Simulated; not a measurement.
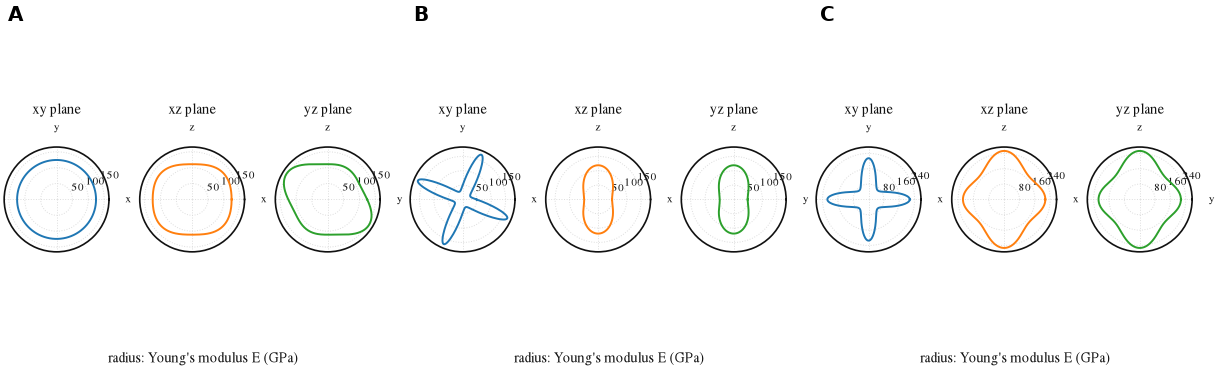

Each panel shows the Young's modulus as a function of direction in the xy, xz and yz planes for one of these solids: CeSiO₄, I4_1/amd (No. 141), 13.0 Å³/atom; LaNbO₄, I4_1/a (No. 88), 14.4 Å³/atom; LaOF, R-3m (No. 166), 16.2 Å³/atom.

Computed with an electronic-structure code: plane-wave density functional theory, PAW datasets, Gaussian smearing 0.05 eV: elastic constants from the stress of strained cells with relaxed atoms, Voigt order in the Cartesian frame of the cell vectors, engineering shear strains. Level: PBE, no spin polarisation.

> Match the panels to the solids.

A is LaOF (E along x, y, z: 124, 124, 111 GPa); B is LaNbO₄ (E along x, y, z: 48.6, 48.6, 119 GPa); C is CeSiO₄ (E along x, y, z: 215, 215, 253 GPa).

Run times: 3 timed runs behind this (PBE elastic-constant; inputs of 6 to 12 atoms) needed 3.1 to 13 min of wall time each, on 4 threads of Arm Neoverse V1 or Arm Neoverse V2. The hosts were shared, and the program was a development build.
